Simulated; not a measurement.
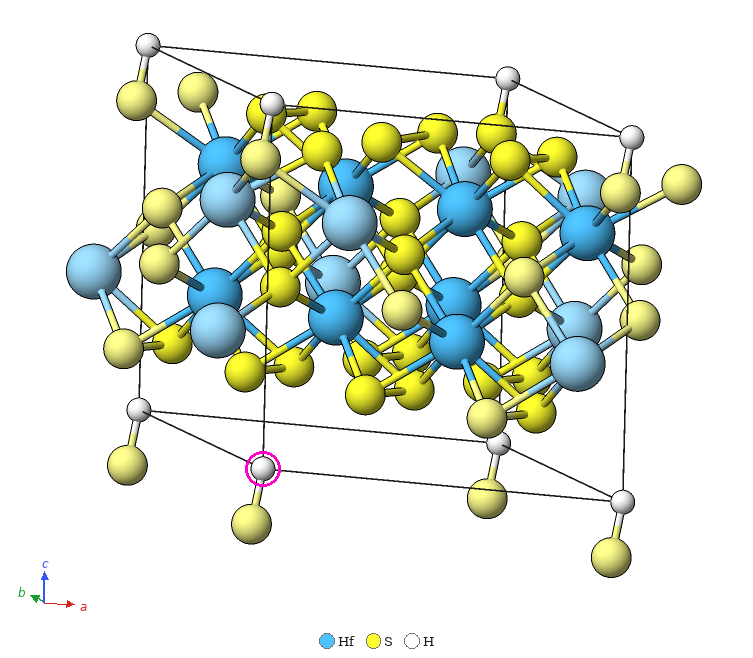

Ball-and-stick representation of a periodic structure, projected slightly off an axis. Lines trace the edges of the simulation cell. Every bond is drawn to its end, so some atoms lie outside the box, in fainter colours.

Size of the cell: a = 8.736 Å, b = 8.736 Å, c = 9.079 Å, α = 94.08°, β = 94.08°, γ = 109.55°.

The bonds drawn are H–S up to 1.66 Å, Hf–S up to 3.25 Å, S–S up to 2.44 Å (cut-off distances).

The composition is Hf8HS24.

What are the neighbours of Hf?

Answer. Eight S at about 2.6 to 2.7 Å. Not all metal-metal contacts are counted.

What sits at the ringed site, and what is around it?

Answer. It is the only hydrogen atom in the cell, bonded to one S at about 1.4 Å.

What extended units do the bonds make?

Answer. The bonds build Hf8HS24 layers parallel to (001).

The structure comes from a structure listed in the Materials Project, repeated into a supercell with a point defect put in. The atoms were relaxed in a fixed cell with the program, DFT PBEsol, scalar-relativistic, plane waves, PAW.

Run time: the PBEsol relaxation behind this (33 atoms in its input) needed 15 min (wall time) on 4 threads of Arm Neoverse V2, with a peak memory of 3 GiB. The host was shared with other jobs. The program was a development build.
